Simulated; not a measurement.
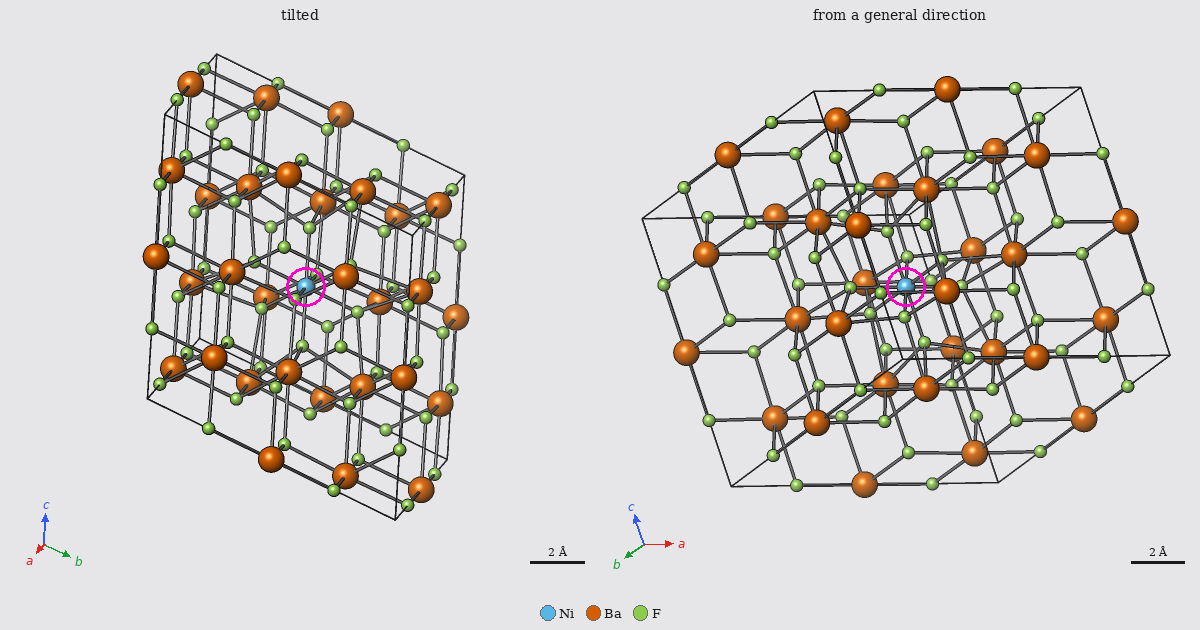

Ball-and-stick representation of a periodic structure, projected slightly off an axis and from a general direction. The lines enclose the supercell; boundary atoms appear with their images. The host is BaF2, in a cell of 48 sites, and the cell carries a charge of +1. A ring marks the defect's site.

**What imperfection does the supercell contain?**

Nickel on a barium site (a substitutional impurity). It is bonded to eight F in a cubic arrangement at about 2.2 Å.

The calculation used an electronic-structure code, DFT PBE, scalar-relativistic, plane waves, PAW, with E_cut = 420 eV, 2×2×2 k-points, Gaussian smearing of 0.01 eV, collinear spins.

**Does a spin moment come with the defect?**

Yes, 3.0 μB in the cell.

The atoms were relaxed in the host's cell with the program, DFT PBE, scalar-relativistic, plane waves, PAW.

The PBE relaxation behind this (48 atoms in its input) took 4.2 min of wall time on 4 threads (processor not recorded). Command: `dft run input.yaml --threads 4 --pin off --max-ram 6144MiB --backend cpu --events-out ev --progress --plain --runs-dir out`. The program was a development build.
